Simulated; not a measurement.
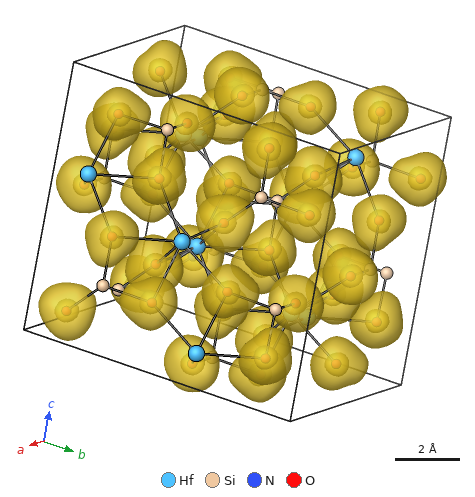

Figure 1: Hf8Si8NO31 (cell charge −1, with a compensating background) (cell with a defect). Isosurface of the ELF at 0.7 (yellow), seen slightly off an axis. Only the valence region is drawn (cores and ρ < 0.01 e/Å³ removed). Sticks mark near contacts.

Level of theory: DFT PBE, scalar-relativistic, plane waves, PAW.

What do the ELF domains correspond to?

At this value the surface marks out one region on N in which the atom's valence shell and bonds are merged and 31 regions on O in which the atom's valence shell and bonds are merged, counted in one cell of 48 atoms. Any copies at cell faces, edges or corners count once.

Values along the shortest contacts:
Si–O (1.63 Å): the ELF peaks at about 0.85 between the atoms (a polar covalent bond). Si–N (1.66 Å): the ELF peaks at about 0.90 between the atoms: a polar covalent bond.

Metal or insulator at this level of theory?

It is gapped, with a Kohn–Sham gap of 4.2 eV on the k-point mesh, an upper bound to the gap of this method.

Time and hardware: the PBE relaxation behind this (48 atoms in its input) needed 93 s (wall time) on 4 threads of Intel Xeon Platinum 8488C (Sapphire Rapids), with a peak memory of 2.3 GiB. The host was shared with other jobs. The program was a development build.
